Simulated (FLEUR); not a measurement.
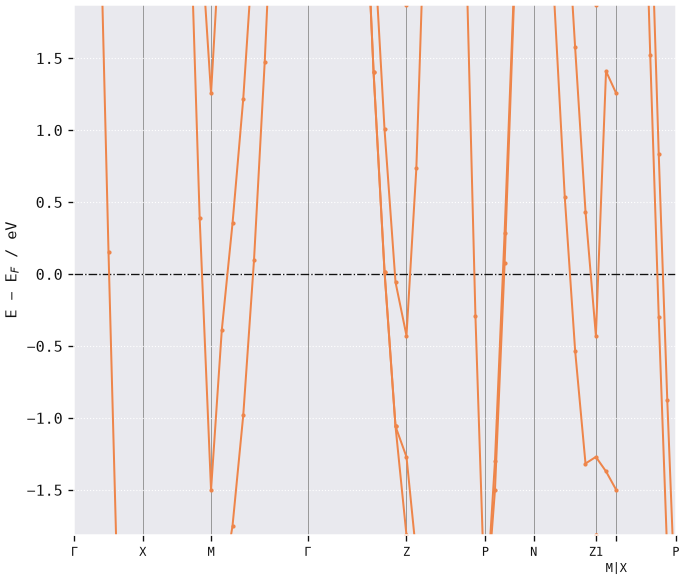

Band structure of Si, space group I4/mmm (No. 139), 1 atom in the primitive cell (a = 3.254 Å, c = 2.641 Å (tetragonal axes)). Level of theory: LDA, all-electron, no spin polarisation, no spin-orbit coupling, 13×13×13 k mesh, Fermi-Dirac smearing of 0.05 eV; code FLEUR MaX-R8.1 (later development tree). Energies are counted from the Fermi level.

A metal: 3 bands cross the Fermi level along this path. Bands cross the Fermi level on every line of the path.

This isn't the form of Si at room conditions, which is diamond. Bands are joined in order of energy, so crossings between the computed points show as kinks or gaps. In reduced coordinates of the cell that was run, X is (0, 0, 0.5), M is (−0.5, 0.5, 0.5), Z is (0.415, 0.415, −0.415), P is (0.25, 0.25, 0.25), N is (0, 0.5, 0) and Z1 is (−0.415, 0.585, 0.415).

Cost: the LDA band structure behind this took 17 s of wall time on one thread of Arm Neoverse V2. Command: `inpgen -f crystal.txt -profile fastHighL; fleur_MPI; fleur_MPI (bands)`. The host was shared with other jobs.
